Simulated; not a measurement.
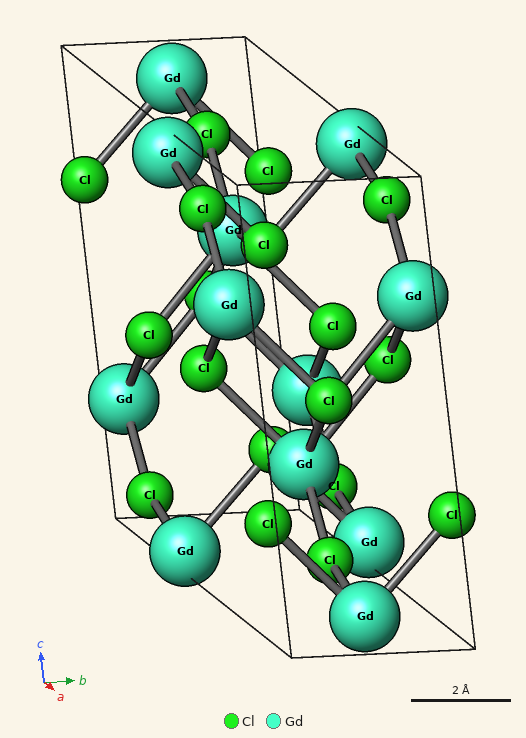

Ball-and-stick drawing of the structure, looking slightly off an axis. The conventional unit cell is drawn as a box.

Cell dimensions are a = 15.05 Å, b = 3.85 Å, c = 10.05 Å, α = 90.00°, β = 117.64°, γ = 90.00°.

The composition is Gd$_{2}$Cl$_{3}$.

**Lattice type?**

Base-centred monoclinic.

**What space-group symmetry does the structure have?**

C2/m (No. 12), with Cl on 4i, Cl on 4i, Gd on 4i, Cl on 4i and Gd on 4i.

**What is the coordination of Gd?**

Each Gd has five Cl at about 2.7 to 3.1 Å.

**What kind of network do the bonds form?**

The bonds build a three-dimensional framework.

Provenance: a structure as deposited in the Crystallography Open Database, scaled to 96.4 % of the listed volume; not relaxed. The program was used for an electronic-structure calculation on it.

The run behind this (10 atoms in its input) took 2 min on 2 threads (processor not recorded). The program was a development build.
